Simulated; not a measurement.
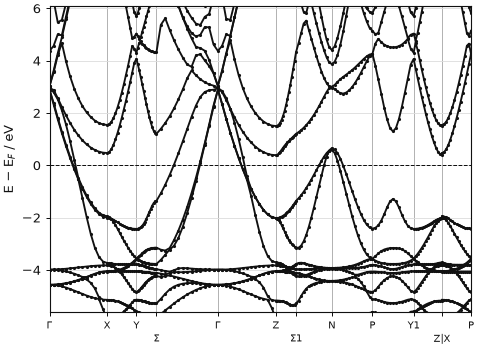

Describe the figure.

Band structure of CuAl₂, space group I4/mmm, 3 atoms in the primitive cell (a = 4.061 Å, c = 5.702 Å (tetragonal axes)). PBEsol, built-in PAW earlier set, no spin polarisation, no spin-orbit coupling, 9×9×9 k mesh, 900 eV cutoff, Fermi-Dirac smearing of 0.05 eV. Energies are counted from the Fermi level.

A metal: 3 bands cross the Fermi level along this path. Bands cross the Fermi level on Γ–X, Σ–Γ, Γ–Z, Σ1–N and N–P, and not on X–Y, Y–Σ, Z–Σ1, P–Y1, Y1–Z and X–P. At Σ the nearest levels lie 1.36 eV below and 1.21 eV above the Fermi level.

The PAW data sets were made with another functional. The k mesh is thin for a metal, so its Fermi level is uncertain. The cell comes from a database of computed structures, and whether it is the stable form of this composition wasn't checked. In reduced coordinates of the cell that was run, X is (0, 0, 0.5), Y is (−0.254, 0.254, 0.5), Σ is (−0.377, 0.377, 0.377), Z is (0.5, 0.5, −0.5), Σ1 is (0.377, 0.623, −0.377), N is (0, 0.5, 0), P is (0.25, 0.25, 0.25) and Y1 is (0.5, 0.5, −0.254).

Run time: the PBEsol band structure behind this (3 atoms in its input) took 20 s (wall time) on 2 threads of Arm Neoverse V2, with a peak memory of 0.65 GiB. Launch command: `dft run input.yaml --threads 2 --pin off --max-ram 5632MiB --backend cpu --events-out ev --progress --plain --runs-dir out`. The host was shared, and the program was a development build.
